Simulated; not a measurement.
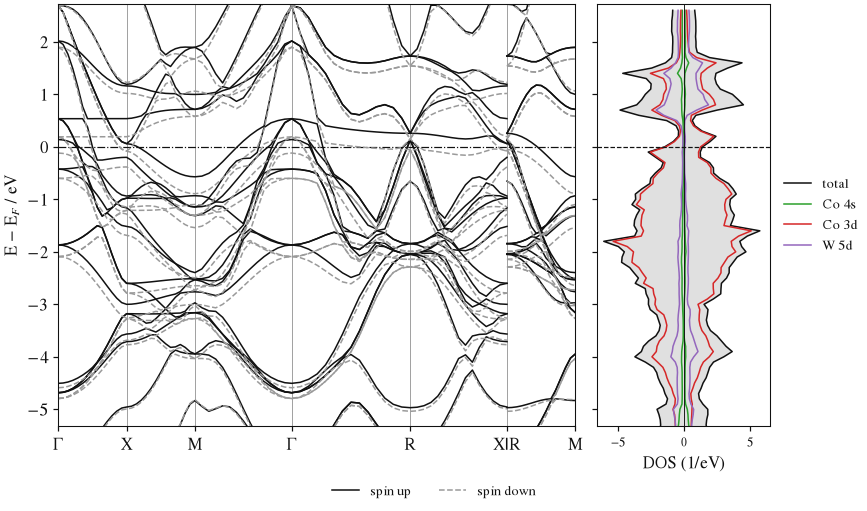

Band structure and density of states. Energies are counted from the Fermi level. The partial curves are projected on Löwdin-orthogonalised atomic shells. Spin-down states are drawn negative.

The input:

```
crystal:
  lattice:
    - [3.5505645536, 0.0, 0.0]
    - [0.0, 3.5505645536, 0.0]
    - [0.0, 0.0, 3.5505645536]
  atoms:
    - { symbol: Co, position: [0.5, 0.5, 0.0], spin: -0.25 }
    - { symbol: Co, position: [0.5, 0.0, 0.5], spin: -0.25 }
    - { symbol: Co, position: [0.0, 0.5, 0.5], spin: -0.25 }
    - { symbol: W, position: [0.0, 0.0, 0.0] }
basis:
  ecutwfc: 420
kpoints:
  mp_grid: { grid: [12, 12, 12] }
  band_path:
    path:
      - [[0.0, 0.0, 0.0], [0.0, 0.5, 0.0], [0.5, 0.5, 0.0], [0.0, 0.0, 0.0], [0.5, 0.5, 0.5], [0.0, 0.5, 0.0]]
      - [[0.5, 0.5, 0.5], [0.5, 0.5, 0.0]]
    npoints: 14
hamiltonian:
  xc: pbesol
scf:
  occupations: { method: gaussian, width: 0.1 }
  n_extra_bands: 10
output:
  forces: true
  stress: true
  eigenvalues: true
  populations: true
  dos: { projected: true, de: 0.02, nscf_kmesh: { grid: [18, 18, 18] } }
  bader: true
  write_density: true
  write_potential: true
  elf: true
  volumetric_format: npy
magnetization:
  spin_polarized: true
checkpoint:
  read: start.run
  write: ck
  compress: false
  write_wavefunctions: false
  write_every: 100000
```

Run as:
```bash
dft run input.yaml --threads 1 --pin off --max-ram 2560MiB --backend cpu --events-out ev --progress --plain --runs-dir out
```

**Metal, semiconductor or insulator?**

A metal: bands cross the Fermi level along this path.

**Which states dominate at the Fermi level?**

By projected weight, the states within 0.3 eV of the Fermi level are Co 3d almost alone.

**What do the unequal spin channels mean for the moment?**

The two spin channels differ: the cell has a net moment of 0.6 μB, with spin down in the majority.

**Which levels at X lie nearest to the Fermi level?**

At X the nearest levels lie 0.08 eV below and 0.06 eV above the Fermi level.

Spin-orbit coupling is left out, which matters for W.

Timing: a run of the calculation behind this (4 atoms in its input, 2 SCF iterations) took 47 s of wall time on one thread of Intel Xeon 6975P-C (Granite Rapids), with a peak memory of 0.62 GiB. The host was shared, and the program was a development build.
